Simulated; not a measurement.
```
CELL_PARAMETERS angstrom
6.63003 0.00000 0.00000
0.00000 6.63003 0.00000
0.00000 0.00000 3.31232
ATOMIC_POSITIONS crystal
Si 0.13423 0.63423 0.00000
Si 0.86577 0.36577 0.00000
Si 0.63423 0.86577 0.00000
Si 0.36577 0.13423 0.00000
W 0.50000 0.50000 0.00000
W 0.00000 0.00000 0.00000
W 0.65951 0.15951 0.50000
W 0.34049 0.84049 0.50000
W 0.15951 0.34049 0.50000
W 0.84049 0.65951 0.50000
```

Space group P4/mbm; a cell that goes back to a database of computed crystals (as listed there, or changed since), not necessarily the ambient phase.

The calculation used DFT PBE, scalar-relativistic, plane waves, PAW.

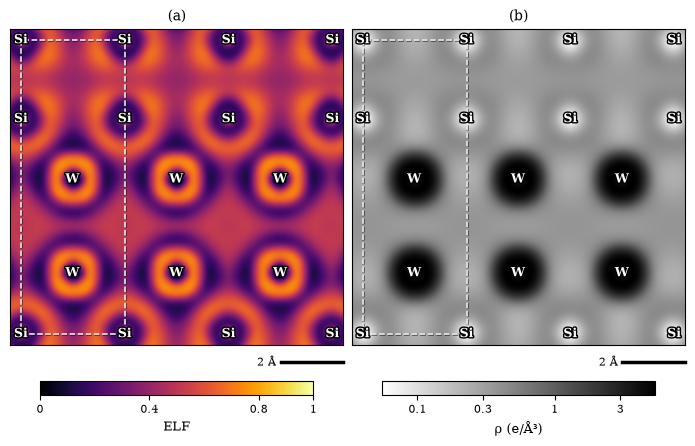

Si2W3. (a) electron localisation function; (b) valence electron density on the (110) plane of the conventional cell.

Core electrons are frozen (PAW), and the valence fields are smoothed inside the atomic spheres.

> Interpret the plot.

The section cuts through Si and W sites. Si–Si (2.52 Å): ρ at the midpoint is about 0.37 e/Å³; the ELF peaks at about 0.50 in the valence shell of Si, 1.0 Å from its nucleus, and is about 0.50 at the midpoint. Si–W (2.55 Å): the density is about 0.44 e/Å³ at the midpoint; the ELF peaks at about 0.65 in the valence shell of Si, 0.9 Å from its nucleus, and is about 0.40 at the midpoint. Between the atoms the lowest density in this plane is 0.21 e/Å³. The features right at W lie inside the PAW spheres, where the map follows smoothed inner orbitals and isn't to be read closely.

Run time: a run of the PBE single point behind this (10 atoms in its input) needed 46 s on 2 threads of Intel Xeon at 2.5 GHz (Skylake/Cascade Lake), with a peak memory of 0.72 GiB. The command was `dft run input.yaml --threads 2 --pin off --max-ram 5120MiB --backend cpu --events-out ev --progress --plain --runs-dir out`. The host was shared, and the program was a development build.
